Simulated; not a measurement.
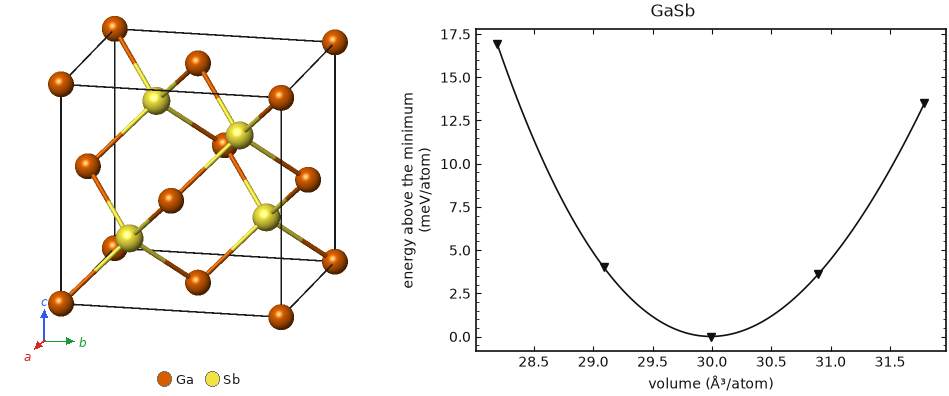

Plotted: energy above the minimum against volume for GaSb, space group F-43m (No. 216). The conventional cell is drawn beside the plot.

Starting cell:
```cif
data_structure
_symmetry_space_group_name_H-M 'P 1'
_symmetry_Int_Tables_number 1
_cell_length_a 4.3938
_cell_length_b 4.3938
_cell_length_c 4.3938
_cell_angle_alpha 60.000
_cell_angle_beta 60.000
_cell_angle_gamma 60.000
_cell_volume 59.98
loop_
_atom_site_label
_atom_site_type_symbol
_atom_site_fract_x
_atom_site_fract_y
_atom_site_fract_z
_atom_site_occupancy
Ga1 Ga 0.00000 0.00000 0.00000 1
Sb1 Sb 0.25000 0.25000 0.25000 1
```

How it was computed, with an electronic-structure code: third-order Birch-Murnaghan fit to density functional energies at scaled volumes of the given relaxed cell, shape and atoms relaxed at each volume (as far as symmetry leaves them free); energies count from the fitted minimum; plane waves with PAW datasets, Γ-centred k mesh. Level: PBE, no spin polarisation.

| setting | value |
| --- | --- |
| wave cutoff | 420 eV |
| k mesh | 12×12×12 |
| occupations | Gaussian |
| smearing width | 0.1 eV |

This calculation gives: equilibrium volume 29.99 Å³/atom and bulk modulus 44.7 GPa.

Now Ga is replaced by In on all its sites, which gives InSb in the same structure. How do these quantities change?

The equilibrium volume rises from 29.99 to 36.51 Å³/atom (+22 %) and the bulk modulus falls from 44.7 to 36.7 GPa (−18 %).

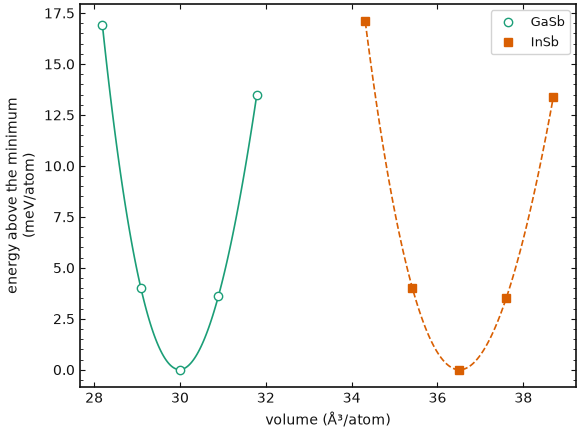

The two results together.

For GaSb, limits of the calculation: a crossing between the sampled k points may be missed; the gap is small or closes, and spin-orbit coupling could change it.

For InSb, limits of the calculation: the gap is small or closes, and spin-orbit coupling could change it.

V0 and the bulk modulus come from third-order Birch–Murnaghan fits.

Wall-clock times with 2 atoms in the input, where recorded: PBE single point (8 runs), 6 to 11 s each on one thread; PBE cell relaxation (2 runs), 9.5 to 53 s each on 1 to 2 threads. They ran on various AMD EPYC, Arm Neoverse and Intel Xeon processors. Launch command of the longest: `dft run input.yaml --threads 1 --pin off --max-ram 2560MiB --backend cpu --events-out ev --progress --plain --runs-dir out`. This isn't a like-for-like benchmark. The hosts were shared with other jobs. The program was a development build.
